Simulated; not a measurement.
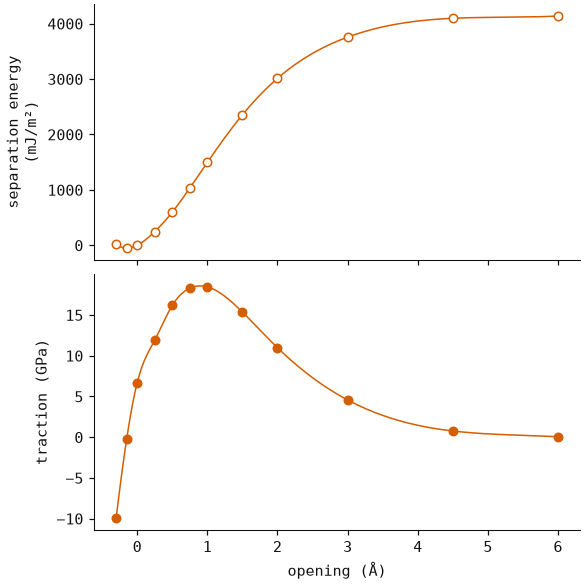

Plotted: separation energy and traction against opening for Ti, space group Im-3m (No. 229).

The given structure:
```yaml
crystal:
  lattice:
    - [-1.64100, 1.64100, -1.64100]
    - [-1.64100, -1.64100, 1.64100]
    - [0.00000, 6.56400, 6.56400]
  atoms:
    - { symbol: Ti, position: [0.00000, 0.00000, 0.87500] }
    - { symbol: Ti, position: [0.50000, 0.50000, 0.12500] }
    - { symbol: Ti, position: [0.00000, 0.00000, 0.37500] }
    - { symbol: Ti, position: [0.50000, 0.50000, 0.62500] }
```

Calculation: rigid opening of a crystal across a plane by lengthening cell vector c along the normal, one cut a cell, unrelaxed, by plane-wave density functional theory with PAW datasets, free energies less that of the undisturbed cell; scalar-relativistic. Level: PBEsol, no spin polarisation.

wave cutoff 420 eV; k mesh 17×17×5; occupations Gaussian; smearing width 0.15 eV; k shift (0, 0, 0) (mesh steps); start as given; height of the cut 0 (fraction of cell vector c).

Question: What work of separation does the curve reach?

Answer: The energy levels off at about 4140 mJ/m², the work of separating the two rigid halves, or 2070 mJ/m² for each new face on average.

Question: Is the given structure stable along this path?

Answer: No: the energy falls towards negative values, so the start isn't a stationary minimum along this path.

Question: At which opening is the separation energy least?

Answer: The lowest computed point is at opening −0.15 Å (−52.1 mJ/m²).

Question: Read off the course of the traction.

Answer: It goes from −9.93 GPa at opening −0.30 Å to 0.05 GPa at 6.00 Å, not monotonically, with a high of 18.45 GPa at 1.00 Å.

Limits of the calculation: reference crystal is not relaxed.

Cost: 12 of the runs behind this (PBEsol single point; inputs of 4 atoms) took 11 to 25 s of wall time each (median 15 s), on 2 threads of Arm Neoverse V1. Launch command: `dft run input.yaml --threads 2 --pin off --max-ram 5120MiB --backend cpu --events-out ev --progress --plain --runs-dir out`. The hosts were shared with other jobs. The program was a development build.
